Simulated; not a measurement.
## MgTe: 5 runs along one coordinate

System: MgTe (P6₃/mmc, 4 atoms in the cell).
Method: Kohn-Sham DFT of a periodic cell, PBE, built-in PAW, no spin polarisation.

The 5 runs differ only in the geometry, by an even scaling of the cell at fixed fractional positions. The structure derives from a Materials Project entry.

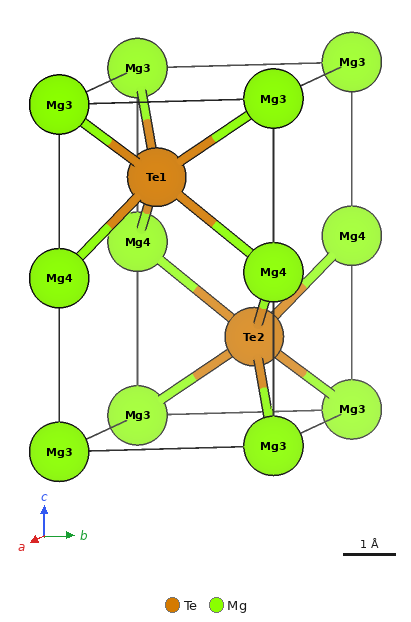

Figure 1. The structure of run 3 (ball-and-stick view of the cell of the calculation, seen slightly off an axis; atoms are numbered from 1 in the order of the input).

### Input of run 3
```yaml
crystal:
  lattice:
    - [4.1860095141, 0.0, 0.0]
    - [-2.0930047571, 3.6251905797, 0.0]
    - [0.0, 0.0, 6.8160559508]
  atoms:
    - { symbol: Te, position: [0.6666666667, 0.3333333333, 0.75] }
    - { symbol: Te, position: [0.3333333333, 0.6666666667, 0.25] }
    - { symbol: Mg, position: [0.0, 0.0, 0.0] }
    - { symbol: Mg, position: [0.0, 0.0, 0.5] }
hamiltonian:
  xc: pbe
  pseudopotentials: { kind: paw }
kpoints:
  mp_grid: { grid: [7, 7, 4] }
scf:
  occupations: { method: fermi_dirac, width: 0.05 }
output:
  forces: true
  stress: true
  eigenvalues: true
```

Command:
```bash
dft run input.yaml --threads 2 --pin off --max-ram 5120MiB --backend cpu --events-out ev --progress --plain --runs-dir out
```

Run 4 differs from it as follows:
```diff
-    - [4.1860095141, 0.0, 0.0]
-    - [-2.0930047571, 3.6251905797, 0.0]
-    - [0.0, 0.0, 6.8160559508]
+    - [4.2142942202, 0.0, 0.0]
+    - [-2.1071471101, 3.6496858537, 0.0]
+    - [0.0, 0.0, 6.86211178]
```

### Results, with one run withheld

| run | volume per atom (Å³) | free energy per atom, from the lowest run given (meV) | pressure (GPa) | gap on the mesh (eV) |
| --- | --- | --- | --- | --- |
| 1 | 24.803 | 17.92 | 3.96 | 1.07 |
| 2 | 25.331 | 6.99 | 2.70 | 1.07 |
| 3 | 25.859 | 0.00 | 1.57 | 1.07 |
| 4 | 26.386 | ? | ? | ? |
| 5 | 27.969 | 4.19 | −1.96 | 1.05 |

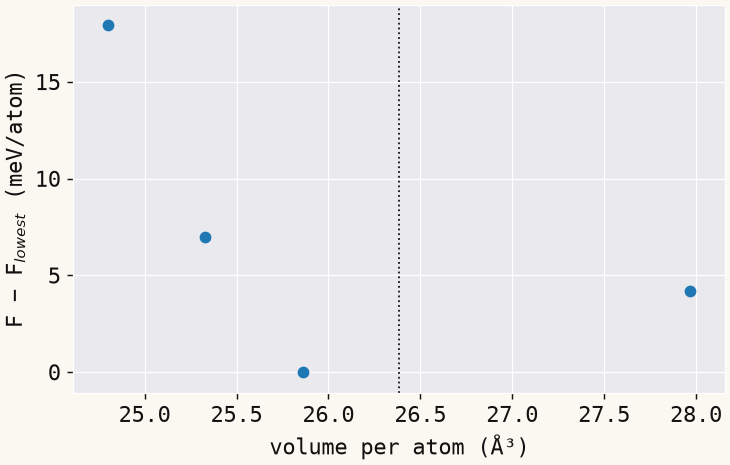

Figure 2. Free energy per atom of the runs given; the dotted line marks run 4.

Estimate the energy of run 4 from the others.

A quadratic polynomial in V^(−2/3) (the Birch–Murnaghan form), fitted to the 4 runs given, misses them by at most 0.01 meV per atom. With x = V^(−2/3) − 0.11410 Å⁻², it reads F = −0.81044 + 2968 x + 6.94e+05 x² (meV per atom). At run 4 it gives −3.46 meV per atom, and the run itself gives −3.45. The slope of the fit gives a pressure −dF/dV of 0.55 GPa there, and the run prints 0.54 GPa. The fit has its minimum at 26.693 Å³ per atom, where V d²F/dV² gives 46.4 GPa. Cell shape and fractional positions are held, so this is the stiffness under even scaling; the relaxed bulk modulus wasn't computed.

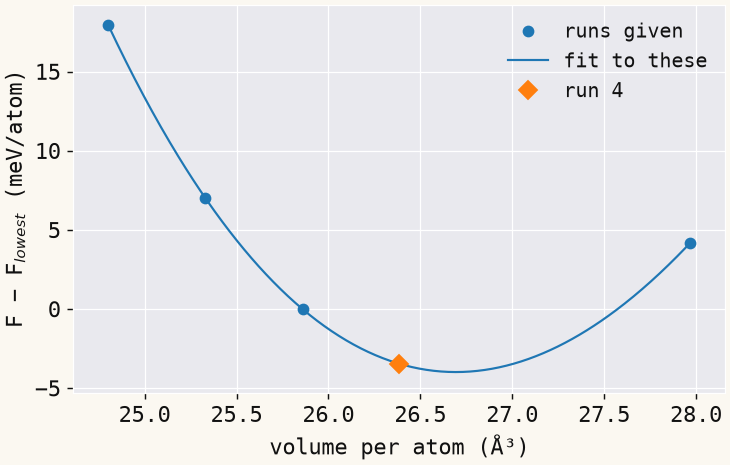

Figure 3. The fit and the withheld run.

### Output, shortened to warnings, some set-up lines, iterations and results (run 4)
```
Basis set: ecut = 420 eV, 2045 PW (Γ), exchange–correlation on 60×60×96 points (8 copies of the dense FFT grid, shifted against one another)
Symmetry: 24 space group operations
k-points: 24 of 196
Initial density: superposition of atomic densities (neutral atoms: chi_scale 0, normalization atom), corrected by the library's trained network
[...]
SCF iter   1: F=—  HF=-17810.855326 eV  |F-HF|=—  |Δ(HF+E_count)|=         —  Δρ=1.06e-3  dr2=1.13e-3  ethr=1.77e-3  ⟨swp⟩=7.4  Hψ=3543  notcnv=0  defer=1
SCF iter   2: F=—  HF=-17810.853275 eV  |F-HF|=—  |Δ(HF+E_count)|=   2.05e-3  Δρ=6.95e-4  dr2=7.24e-4  ethr=2.17e-6  ⟨swp⟩=2.8  Hψ=1695  notcnv=0  defer=2
SCF iter   3: F=—  HF=-17810.853309 eV  |F-HF|=—  |Δ(HF+E_count)|=   3.39e-5  Δρ=2.62e-4  dr2=7.94e-5  ethr=1.39e-6  ⟨swp⟩=2.0  Hψ=929  notcnv=0  defer=1
SCF iter   4: F=—  HF=-17810.853334 eV  |F-HF|=—  |Δ(HF+E_count)|=   2.52e-5  Δρ=8.99e-5  dr2=9.07e-6  ethr=1.53e-7  ⟨swp⟩=2.1  Hψ=952  notcnv=0  defer=1
SCF iter   5: F=—  HF=-17810.853329 eV  |F-HF|=—  |Δ(HF+E_count)|=   5.36e-6  Δρ=3.19e-5  dr2=1.52e-6  ethr=1.74e-8  ⟨swp⟩=2.0  Hψ=1316  notcnv=0  defer=1
SCF iter   6: F=-17810.853328 eV  HF=-17810.853328 eV  |F-HF|=2.05e-8  |Δ(HF+E_count)|=   9.86e-7  Δρ=4.97e-6  dr2=2.13e-8  ethr=1.92e-10  ⟨swp⟩=6.7  Hψ=3731  notcnv=0
SCF 1 converged in 6 iterations: F = -17810.853328 eV  dr2 = 2.13e-8
SCF converged after 6 iterations
Free energy (F): -17810.853328 eV
Harris-Foulkes:  -17810.853328 eV  (|F-HF|=2.05e-8)
Internal energy: -17810.853327 eV  (E = F + TS)
E sigma→0 (E₀):  -17810.853328 eV
Entropy (-TS):   -0.000001 eV (-0.000 meV/atom)
Fermi energy:    8.174521 eV
--- Per-component energies (eV) ---
  E_band       = -1204.459209
  E_kinetic    = 514.332477
  E_local      = -5615.763359  (includes V_loc(G=0)·N_el)
  E_nonlocal   = -428.950731
  E_hartree    = 2715.500992
  E_xc         = -307.576768
  E_vxc        = -284.594811  (∫ρ·V_xc dr)
  E_paw        = -9911.838787  (= ΣΔE_a)
  E_vpaw       = -820.476696  (= ΣTr[D̂ρ^β])
  E_aug_tail   = -0.000364  (compensation charges beyond the density's cutoff)
  E_ewald      = -4776.556788
  E_smearing   = -0.000001  (= −TS)
  E_closure    = 0.000000  (closes the sum)
  Σ components = -17810.853328   (vs F -17810.853328, Δ=0.00e0)
--- Forces (eV/Å), atoms counted from 1 ---
  atom   1  Te     0.00000000    -0.00000000    -0.00000000
  atom   2  Te    -0.00000000     0.00000000     0.00000000
  atom   3  Mg     0.00000000    -0.00000000    -0.00000000
  atom   4  Mg     0.00000000     0.00000000     0.00000000
  max |Σ_I F_I| component: 5.78e-19 eV/Å
--- Stress (GPa, compression-positive) ---
        0.573075       0.000000      -0.000000
        0.000000       0.573075       0.000000
       -0.000000       0.000000       0.483195
  P = ⅓ Tr σ = 0.5431 GPa (5.431 kbar)
```

Cost: 5 timed runs behind this (PBE single point; inputs of 4 atoms) needed 1.5 to 1.8 s of wall time each (median 1.6 s), on 2 threads of AMD EPYC 7B13 (Zen 3). The hosts were shared, so the times are rough. The program was a development build.
